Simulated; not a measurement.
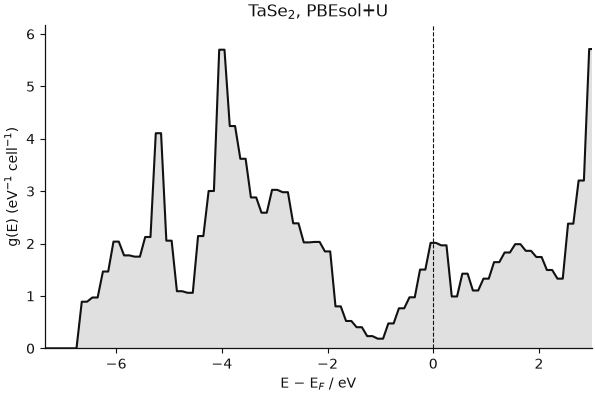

Density of states. Energies are counted from the Fermi level.

The material is CdI2-type TaSe$_{2}$, space group P-3m1 (No. 164), 3 atoms in the cell; a = 3.510 Å, c = 6.600 Å (hexagonal axes).

Method: PBEsol, Ta d U = 8 eV, all-electron LAPW, no spin polarisation, no spin-orbit coupling, 9×9×4 k mesh in the self-consistent step, Fermi-Dirac smearing of 0.05 eV.

Question: What is the density of states at the Fermi level?

Answer: It is a metal. The density of states at the Fermi level is about 1.9 per eV and cell (mean within 0.25 eV), or 0.63 per atom.

The density of states comes from the program's own step for it, whose mesh and broadening can differ from those of the self-consistent step. U is the effective U less J, on atomic orbitals that reach past the spheres. U without spin polarisation on a metal has little footing. Spin-orbit coupling is left out, which matters for Ta and Se. The cell is a database's computed one.

Cost: the run behind this (3 atoms in its input) took 82 s of wall time on 2 threads of Intel Xeon at 2.5 GHz (Skylake/Cascade Lake), with a peak memory of 0.6 GiB. The host was shared with other jobs. The program was a development build.
